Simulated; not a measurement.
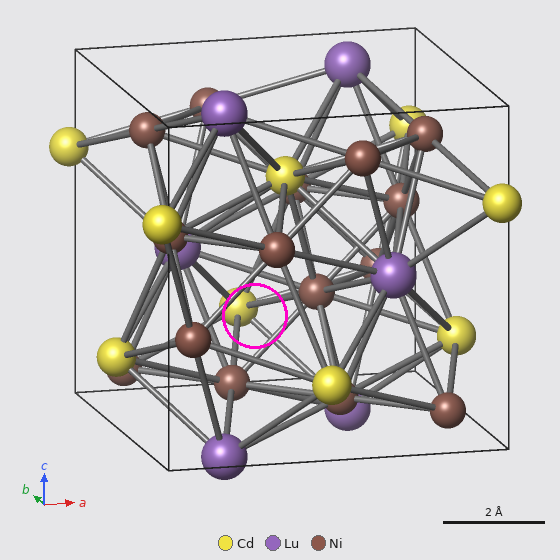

Ball-and-stick drawing of the structure, looking slightly off an axis. The edges of the supercell are marked. The host is LuCdNi₄, in a cell of 24 sites, and the cell is neutral. A ring marks the defect's site.

### What kind of defect was put in?

A nickel vacancy. Around the empty site lie six Ni, three Cd and three Lu at about 2.5 to 2.9 Å.

The atoms were relaxed in the host's cell with DFT PBE, scalar-relativistic, plane waves, PAW.

Run time: the PBE relaxation behind this (23 atoms in its input) took 2.7 min of wall time on 8 threads of Arm Neoverse V2, with a peak memory of 3.9 GiB. The machine was shared with other jobs. The program was a development build.
